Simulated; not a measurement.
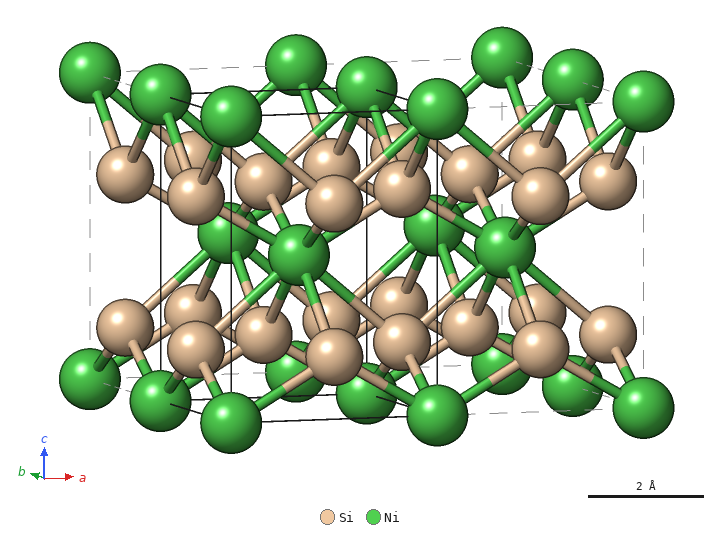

The figure gives a ball-and-stick picture of the atoms, viewed slightly off an axis. The picture spans 2×2×1 cells, one conventional unit cell being drawn with solid lines.

The structure is one of Si₂Ni. It takes space group I4mm (No. 107) on a body-centred tetragonal lattice. One cell contains 4 Si, 2 Ni, 6 atoms in all. Around each Si lie four Ni in a distorted tetrahedral arrangement at about 2.2 to 2.5 Å. The neighbours of Ni are eight Si in a distorted cubic arrangement at about 2.2 to 2.5 Å. The bonds build a three-dimensional framework.

The initial geometry was a structure as deposited in the Crystallography Open Database. The cell was then strained or its atoms displaced on purpose. It went into a calculation with the program.

At this level of theory the cell isn't at rest (compressed, at 4 GPa and force components up to 2.5 eV/Å), so its distances can differ from those at equilibrium, the more so the softer the solid.

Cost: the PBEsol single point behind this (3 atoms in its input) took 25 s (wall time) on one thread of Intel Xeon Platinum 8259CL (Skylake/Cascade Lake), with a peak memory of 0.58 GiB. The host was shared, so the time is rough. The program was a development build.
